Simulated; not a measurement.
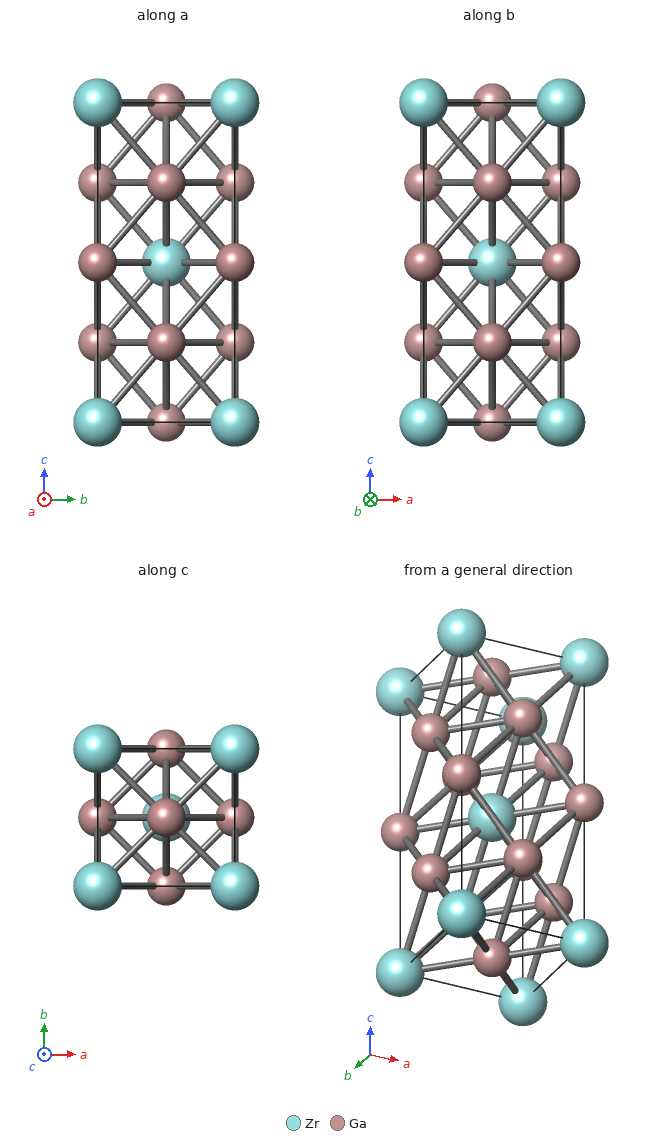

Shown here is a ball-and-stick view of the crystal, taken along the a axis, along the b axis, along the c axis and from a general direction. Thin lines show the conventional unit cell, with boundary atoms drawn in all their periodic places.

Cell constants: a = 3.804 Å, b = 3.804 Å, c = 8.855 Å, α = 90.00°, β = 90.00°, γ = 90.00°.

> Find the formula by counting the atoms in the cell.

ZrGa3. The cell holds 2 Zr, 6 Ga, counting shared atoms by their share.

> What kind of lattice is this?

Body-centred tetragonal.

> Identify the space group.

I4/mmm (No. 139), with Zr on 2a, Ga on 2b and Ga on 4d.

The cell started as a structure based on an entry of the Crystallography Open Database. It was relaxed at fixed volume with DFT PBE, scalar-relativistic, plane waves, PAW.

At this level of theory the cell isn't at rest (compressed, at 11 GPa), so its distances can differ from those at equilibrium, the more so the softer the solid.

The PBE fixed-volume relaxation behind this (4 atoms in its input) took 92 s (wall time) on one thread of Arm Neoverse V2, with a peak memory of 0.64 GiB. The host was shared with other jobs. The program was a development build.
